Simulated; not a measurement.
## TaN: a failed or faulty run and its cure

System: TaN (8 atoms in the cell, total charge +10).
Method of the first run: DFT, PBEsol, plane waves, PAW, no spin polarisation.

The structure derives from an entry of the Crystallography Open Database. Some settings of this run were made unusual or wrong on purpose. Text and figures count atoms from 1; the logs count them from 0 in places.

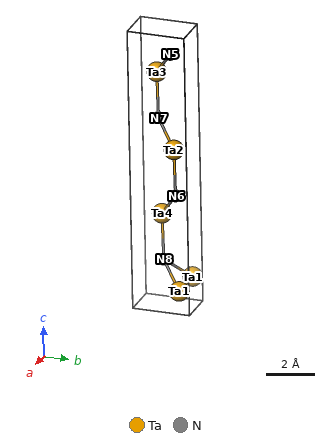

Figure 1. The input geometry (ball-and-stick view of the cell of the calculation, set on other vectors, seen slightly off an axis; atoms are numbered from 1 in the order of the input).

## The input, the first run
```yaml
crystal:
  lattice:
    - [-3.1222862254, 0.0, 0.0]
    - [-1.5611431127, -2.7039791891, 0.0]
    - [-1.0407620751, -0.9013263964, 12.1049231048]
  atoms:
    - { symbol: Ta, position: [0.1802009035, 0.0270684736, 0.9187945792] }
    - { symbol: Ta, position: [0.2635342368, 0.1937351403, 0.4187945792] }
    - { symbol: Ta, position: [0.6385342368, 0.6104018069, 0.1687945792] }
    - { symbol: Ta, position: [0.5552009035, 0.4437351403, 0.6687945792] }
    - { symbol: "N", position: [0.3197990965, 0.3062648597, 0.0812054208] }
    - { symbol: "N", position: [0.2364657632, 0.1395981931, 0.5812054208] }
    - { symbol: "N", position: [0.6114657632, 0.5562648597, 0.3312054208] }
    - { symbol: "N", position: [0.5281324299, 0.3895981931, 0.8312054208] }
basis:
  ecutwfc: 520.0
kpoints:
  mp_grid: { grid: [14, 14, 4] }
hamiltonian:
  xc: pbesol
scf:
  occupations: { method: gaussian, width: 0.15 }
  max_iter: 50
output:
  forces: true
  eigenvalues: true
  stress: true
total_charge: 10
```

Command:
```bash
dft run input.yaml --threads 4 --pin off --max-ram 8192MiB --backend cpu --events-out ev --progress --plain --runs-dir out
```

Hardware: 4 threads of Intel Xeon @ 2.50GHz (Skylake/Cascade Lake), 189 GiB of memory available, shared host.

## Output, shortened to warnings, some set-up lines, iterations and results (the first run)
```
Basis set: ecut = 520 eV, 2737 PW (Γ), exchange–correlation on 48×48×192 points (8 copies of the dense FFT grid, shifted against one another)
Symmetry: 1 space group operations
k-points: 396 of 784 (time reversal used)
Initial density: superposition of atomic densities (neutral atoms scaled as one to the charged cell's electrons: chi_scale 0, normalization atom), corrected by the library's trained network
[...]
SCF iter   1: F=—  HF=-40913.561599 eV  |F-HF|=—  |Δ(HF+E_count)|=         —  Δρ=1.69e-1  dr2=3.63e1  ethr=1.77e-3  ⟨swp⟩=5.9  Hψ=64321  notcnv=0
SCF iter   2: F=—  HF=-40903.841919 eV  |F-HF|=—  |Δ(HF+E_count)|=    9.72e0  Δρ=9.54e-2  dr2=1.19e1  ethr=1.77e-3  ⟨swp⟩=3.1  Hψ=35086  notcnv=0  defer=890
SCF iter   3: F=—  HF=-40898.556284 eV  |F-HF|=—  |Δ(HF+E_count)|=    5.29e0  Δρ=1.87e-2  dr2=4.71e-1  ethr=1.77e-3  ⟨swp⟩=5.0  Hψ=35079  notcnv=0  defer=890
SCF iter   4: F=—  HF=-40898.514151 eV  |F-HF|=—  |Δ(HF+E_count)|=   4.21e-2  Δρ=5.80e-3  dr2=4.55e-2  ethr=7.59e-4  ⟨swp⟩=2.3  Hψ=24677  notcnv=0  defer=898
SCF iter   5: F=—  HF=-40898.527129 eV  |F-HF|=—  |Δ(HF+E_count)|=   1.30e-2  Δρ=1.90e-3  dr2=6.87e-3  ethr=7.34e-5  ⟨swp⟩=2.0  Hψ=18647  notcnv=0  defer=898
SCF iter   6: F=—  HF=-40898.529458 eV  |F-HF|=—  |Δ(HF+E_count)|=   2.33e-3  Δρ=7.15e-4  dr2=1.38e-3  ethr=1.11e-5  ⟨swp⟩=2.0  Hψ=18823  notcnv=0  defer=898
SCF iter   7: F=—  HF=-40898.529615 eV  |F-HF|=—  |Δ(HF+E_count)|=   1.57e-4  Δρ=2.26e-4  dr2=1.86e-4  ethr=2.23e-6  ⟨swp⟩=2.0  Hψ=19294  notcnv=0  defer=898
SCF iter   8: F=—  HF=-40898.529617 eV  |F-HF|=—  |Δ(HF+E_count)|=   2.45e-6  Δρ=5.96e-5  dr2=1.42e-5  ethr=2.99e-7  ⟨swp⟩=2.0  Hψ=18570  notcnv=0  defer=898
SCF iter   9: F=—  HF=-40898.529597 eV  |F-HF|=—  |Δ(HF+E_count)|=   1.97e-5  Δρ=1.90e-5  dr2=1.07e-6  ethr=2.29e-8  ⟨swp⟩=2.3  Hψ=23262  notcnv=0  defer=898
SCF iter  10: F=-40898.529598 eV  HF=-40898.529598 eV  |F-HF|=4.32e-9  |Δ(HF+E_count)|=   1.47e-7  Δρ=5.18e-6  dr2=4.30e-8  ethr=1.61e-10  ⟨swp⟩=13.7  Hψ=87304  notcnv=0
SCF 1 converged in 10 iterations: F = -40898.529598 eV  dr2 = 4.30e-8
SCF converged after 10 iterations
Free energy (F): -40898.529598 eV
Harris-Foulkes:  -40898.529598 eV  (|F-HF|=4.32e-9)
Internal energy: -40898.451830 eV  (E = F + TS)
E sigma→0 (E₀):  -40898.490714 eV
Entropy (-TS):   -0.077768 eV (-9.721 meV/atom)
Fermi energy:    12.629718 eV
--- Per-component energies (eV) ---
  E_band       = -634.866490
  E_kinetic    = 1750.419294
  E_local      = -3168.087079  (includes V_loc(G=0)·N_el)
  E_nonlocal   = 214.768801
  E_hartree    = 1021.932615
  E_xc         = -990.490418
  E_vxc        = -969.343700  (∫ρ·V_xc dr)
  E_paw        = -33551.914754  (= ΣΔE_a)
  E_vpaw       = -506.488624  (= ΣTr[D̂ρ^β])
  E_aug_tail   = 0.000257  (compensation charges beyond the density's cutoff)
  E_ewald      = -6176.047528
  E_core_change = 0.966981  (= ΣΔE_core)
  E_smearing   = -0.077768  (= −TS)
  E_closure    = 0.000000  (closes the sum)
  E_deformation_potential = 235.734831  (in the stress; not in F)
  Σ components = -40898.529598   (vs F -40898.529598, Δ=0.00e0)
--- Forces (eV/Å), atoms counted from 1 ---
  atom   1  Ta     0.38547030    -0.17063185     0.03808532
  atom   2  Ta    -0.01997515    -0.02075939    -2.67669974
  atom   3  Ta    -0.17401512     0.05735695    -2.30163622
  atom   4  Ta     0.03236671    -0.01279234    -2.56997145
  atom   5  N     -0.10992714     0.01599504    -0.58913540
  atom   6  N     -0.01975984     0.02100193     2.62960258
  atom   7  N      0.08064027     0.01504952     2.74825452
  atom   8  N     -0.17480462     0.09478388     2.72156108
  max |Σ_I F_I| component: 6.07e-5 eV/Å
--- Stress (GPa, compression-positive) ---
       88.708385      -1.713573      -0.371344
       -1.713573      88.772208       0.104403
       -0.371344       0.104402      50.684800
  P = ⅓ Tr σ = 76.0551 GPa (760.551 kbar)
```

Q: What went wrong, and how is the input to be mended?

A: This input holds a deliberate fault: a charge that the system can't hold (`total_charge`). So large a charge makes the cell unphysical, and its energy depends on the uniform background. The run converged all the same; its numbers are those of the faulty input and shouldn't be used.

A run of the same system that converges differs from this input as follows (lines with − go, lines with + come):
```diff
-  max_iter: 50
-total_charge: 10
```

## Output, shortened to warnings, some set-up lines, iterations and results (the second run)
```
Basis set: ecut = 520 eV, 2737 PW (Γ), exchange–correlation on 48×48×192 points (8 copies of the dense FFT grid, shifted against one another)
Symmetry: 1 space group operations
k-points: 396 of 784 (time reversal used)
Initial density: superposition of atomic densities (neutral atoms: chi_scale 0, normalization atom), corrected by the library's trained network
[...]
SCF iter   1: F=—  HF=-40746.336815 eV  |F-HF|=—  |Δ(HF+E_count)|=         —  Δρ=1.82e-2  dr2=7.95e-1  ethr=1.77e-3  ⟨swp⟩=5.6  Hψ=67599  notcnv=0
SCF iter   2: F=—  HF=-40746.249120 eV  |F-HF|=—  |Δ(HF+E_count)|=   8.77e-2  Δρ=5.69e-3  dr2=1.13e-1  ethr=1.10e-3  ⟨swp⟩=1.9  Hψ=22029  notcnv=0  defer=31
SCF iter   3: F=—  HF=-40746.240570 eV  |F-HF|=—  |Δ(HF+E_count)|=   8.55e-3  Δρ=2.82e-3  dr2=2.02e-2  ethr=1.57e-4  ⟨swp⟩=1.1  Hψ=16876  notcnv=0  defer=31
SCF iter   4: F=—  HF=-40746.237937 eV  |F-HF|=—  |Δ(HF+E_count)|=   2.63e-3  Δρ=1.12e-3  dr2=2.38e-3  ethr=2.80e-5  ⟨swp⟩=2.0  Hψ=21336  notcnv=0  defer=31
SCF iter   5: F=—  HF=-40746.237486 eV  |F-HF|=—  |Δ(HF+E_count)|=   4.50e-4  Δρ=3.03e-4  dr2=2.96e-4  ethr=3.30e-6  ⟨swp⟩=2.0  Hψ=22970  notcnv=0  defer=31
SCF iter   6: F=—  HF=-40746.237449 eV  |F-HF|=—  |Δ(HF+E_count)|=   3.71e-5  Δρ=1.24e-4  dr2=4.46e-5  ethr=4.11e-7  ⟨swp⟩=2.3  Hψ=20661  notcnv=0  defer=31
SCF iter   7: F=—  HF=-40746.237437 eV  |F-HF|=—  |Δ(HF+E_count)|=   1.26e-5  Δρ=7.15e-5  dr2=7.25e-6  ethr=6.19e-8  ⟨swp⟩=2.0  Hψ=23625  notcnv=0  defer=134
SCF iter   8: F=—  HF=-40746.237435 eV  |F-HF|=—  |Δ(HF+E_count)|=   1.14e-6  Δρ=2.63e-5  dr2=1.56e-6  ethr=1.01e-8  ⟨swp⟩=2.0  Hψ=24329  notcnv=0  defer=134
SCF iter   9: F=-40746.237435 eV  HF=-40746.237435 eV  |F-HF|=5.62e-9  |Δ(HF+E_count)|=   1.90e-7  Δρ=5.17e-6  dr2=2.46e-8  ethr=1.39e-10  ⟨swp⟩=10.1  Hψ=79964  notcnv=0
SCF 1 converged in 9 iterations: F = -40746.237435 eV  dr2 = 2.46e-8
SCF converged after 9 iterations
Free energy (F): -40746.237435 eV
Harris-Foulkes:  -40746.237435 eV  (|F-HF|=5.62e-9)
Internal energy: -40746.211354 eV  (E = F + TS)
E sigma→0 (E₀):  -40746.224395 eV
Entropy (-TS):   -0.026081 eV (-3.260 meV/atom)
Fermi energy:    16.708105 eV
--- Per-component energies (eV) ---
  E_band       = -465.145715
  E_kinetic    = 1984.449714
  E_local      = -3199.455423  (includes V_loc(G=0)·N_el)
  E_nonlocal   = 252.645377
  E_hartree    = 1076.596238
  E_xc         = -1104.401163
  E_vxc        = -1117.105780  (∫ρ·V_xc dr)
  E_paw        = -33580.965827  (= ΣΔE_a)
  E_vpaw       = -538.874185  (= ΣTr[D̂ρ^β])
  E_aug_tail   = 0.000277  (compensation charges beyond the density's cutoff)
  E_ewald      = -6176.047528
  E_core_change = 0.966981  (= ΣΔE_core)
  E_smearing   = -0.026081  (= −TS)
  E_closure    = 0.000000  (closes the sum)
  Σ components = -40746.237435   (vs F -40746.237435, Δ=0.00e0)
--- Forces (eV/Å), atoms counted from 1 ---
  atom   1  Ta    -0.62636323    -0.51619900     1.66308384
  atom   2  Ta     0.02212664    -0.03455537    -0.09970796
  atom   3  Ta     0.17723512    -0.00155529     0.17692643
  atom   4  Ta     0.03350494    -0.00317795     0.16874574
  atom   5  N      0.25593549     0.33038630    -2.82727051
  atom   6  N     -0.01365987     0.00073048    -0.11962844
  atom   7  N      0.02932959     0.03633171     0.28931711
  atom   8  N      0.12188860     0.18803571     0.74859682
  max |Σ_I F_I| component: 6.30e-5 eV/Å
--- Stress (GPa, compression-positive) ---
       -2.778910      -1.753621       1.847262
       -1.753620      -4.384639       0.729961
        1.847261       0.729960      -7.401495
  P = ⅓ Tr σ = -4.8550 GPa (-48.550 kbar)
```

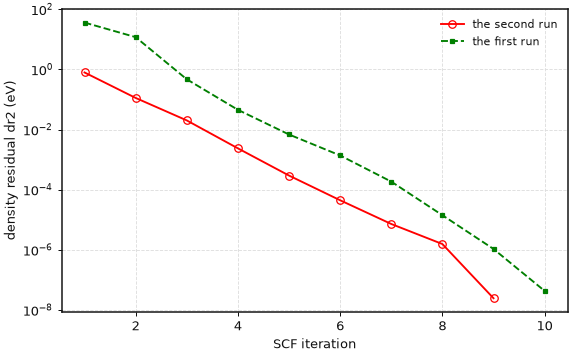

Figure 2. Convergence of the two runs: density residual dr2 against the SCF iteration. The second run takes 9 iterations in all, and the first run takes 10.

## The two runs side by side

| quantity | the first run | the second run |
| --- | --- | --- |
| outcome | converged | converged |
| free energy per atom (eV) | −5112.3162 | −5093.2797 |
| energy per atom, smearing taken to zero (eV) | −5112.3113 | −5093.2780 |
| gap on the mesh (eV) | 0.00 | 0.00 |
| pressure (GPa) | 76.06 | −4.86 |
| largest force (eV/Å) | 2.749 | 2.858 |
| SCF iterations | 10 | 9 |
| irreducible k-points | 396 | 396 |
| plane waves at Γ | 2737 | 2737 |
| wall time (shared host) | 2 min | 1.9 min |

The total energies belong to different systems, so their difference says nothing on which is more stable or more accurate. The pressure goes from 76.06 to −4.86 GPa. The largest force goes from 2.749 to 2.858 eV/Å. A charged cell is computed with a uniform neutralising background, so its energy and pressure depend on the cell and aren't those of a real crystal. The SCF takes 9 iterations against 10.

Notes on the second run: Spin–orbit coupling is left out, which matters for Ta.
